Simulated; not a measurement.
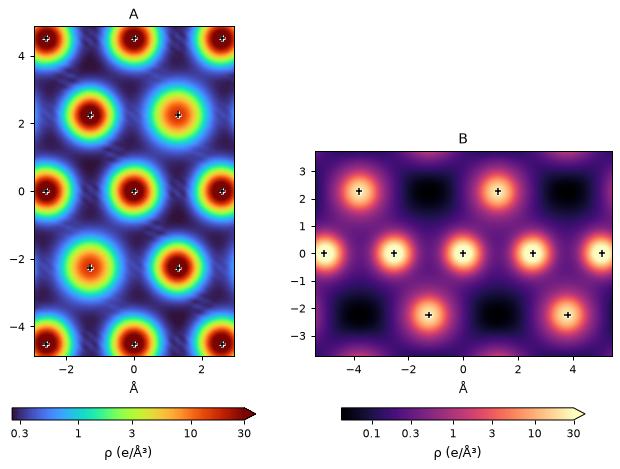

The valence charge density (pseudo) of 2 systems, each on a plane through atoms (crosses mark nuclei in the plane).

These are results of DFT PBEsol, scalar-relativistic, plane waves, PAW, not measurements.

System 1: CoSn, the (001) plane of the conventional cell. Space group P6/mmm; a cell that goes back to a database of computed crystals (as listed there, or changed since), not necessarily the ambient phase; computed without spin polarisation.

```cif
data_structure
_symmetry_space_group_name_H-M 'P 1'
_symmetry_Int_Tables_number 1
_cell_length_a 5.2197
_cell_length_b 5.2197
_cell_length_c 4.1685
_cell_angle_alpha 90.000
_cell_angle_beta 90.000
_cell_angle_gamma 120.000
_cell_volume 98.36
loop_
_atom_site_label
_atom_site_type_symbol
_atom_site_fract_x
_atom_site_fract_y
_atom_site_fract_z
_atom_site_occupancy
Co1 Co 0.00000 0.50000 0.00000 1
Co2 Co 0.50000 0.50000 0.00000 1
Co3 Co 0.50000 0.00000 0.00000 1
Sn1 Sn 0.66667 0.33333 0.50000 1
Sn2 Sn 0.33333 0.66667 0.50000 1
Sn3 Sn 0.00000 0.00000 0.00000 1
```

System 2: NiSb, the (110) plane of the conventional cell. Space group P6₃/mmc; computed without spin polarisation.

Question: Match each panel to its system.

Answer: Panel A is system 1, CoSn: the plane holds Co and Sn. Co–Co (2.61 Å): ρ at the midpoint is about 0.3 e/Å³. Panel B is system 2, NiSb: the plane holds Ni and Sb. Ni–Ni (2.54 Å): the density is about 0.31 e/Å³ at the midpoint.

Wall time of the runs: PBEsol cell relaxation (4 atoms), 42 s; PBEsol single point (6 atoms), 94 s. They ran on one thread of Intel Xeon 6975P-C (Granite Rapids). Launch command: `dft run input.yaml --threads 1 --pin off --max-ram 2560MiB --backend cpu --events-out ev --progress --plain --runs-dir out`. This isn't a like-for-like benchmark. The hosts were shared with other jobs. The program was a development build.
